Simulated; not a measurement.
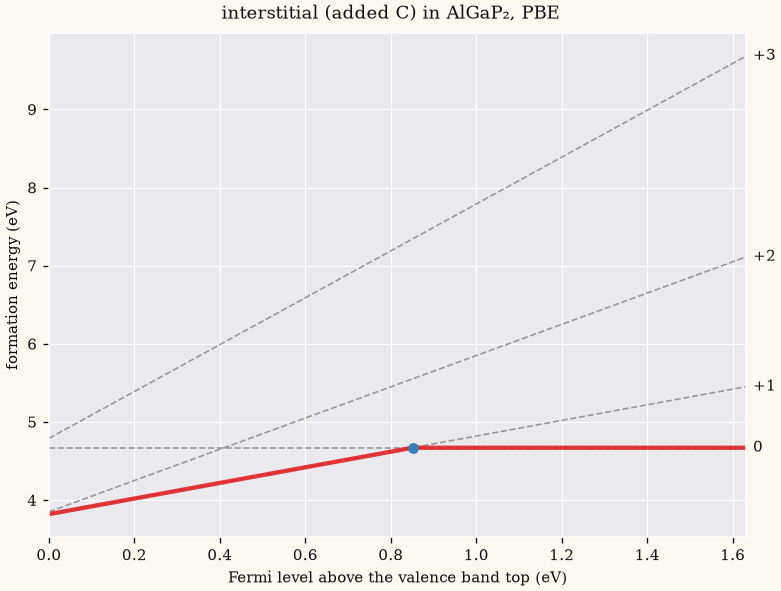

Caption: Formation energy of each charge state against the Fermi level for interstitial (added C) in AlGaP₂. The thick line follows the lowest charge state; the axis spans the host's computed gap.

The stable charge changes at 0.85 eV (+1/0) above the valence band top. Of the charges run, the lowest is +1 at the valence band top, +1 at mid-gap and 0 at the conduction band bottom, 1.63 eV higher. With the Fermi level at mid-gap the formation energy is 4.6 eV against the elements' standard states.

Calculation: charge states of a point defect in a periodic supercell, each relaxed, energies over the elements' standard states with the Fermi level at the host's valence band top, point-charge and potential alignment terms added, no band filling term, levels over that top; plane waves with PAW datasets; energies extrapolated to zero smearing. Level: PBE, allowed.

```
                   setting                                              value
   host atoms in supercell                                                 32
               wave cutoff                                             420 eV
                    k mesh                                              2×2×2
               occupations                                           Gaussian
            smearing width                                            0.01 eV
                   k shift                       (0.5, 0.5, 0.5) (mesh steps)
        start displacement                                             0.06 Å
               defect kind                                       interstitial
             added element                                                  C
              defect place  (0, 0.5, 0.75) (fraction of the host cell vector)
                  host gap                                           1.632 eV
static dielectric xx yy zz                              (11.58, 11.58, 11.63)
```

Cell as given: a = 3.896 Å, b = 3.896 Å, c = 5.502 Å, α = 90.00°, β = 90.00°, γ = 90.00°; 4 atoms.

Limits of the calculation: a crossing between the sampled k points may be missed; charged cell in a neutralising background; coarse k mesh; fractional moment from partly filled bands; narrow smearing for a metal; random start near the defect, other minima possible; small supercell.

Wall time of the runs: PBE single point (32 atoms), 7.1 s on 4 threads of Arm Neoverse V2; PBE relaxation (4 runs, 33 atoms), 1.9 to 11 min each on 4 threads of Intel Xeon Platinum 8259CL (Skylake/Cascade Lake). Launch command of the longest: `dft run input.yaml --threads 4 --pin off --max-ram 10240MiB --backend cpu --events-out ev --progress --plain --runs-dir out`. Each time covers all that its run computed. The machines were shared, so the times are rough. The program was a development build.
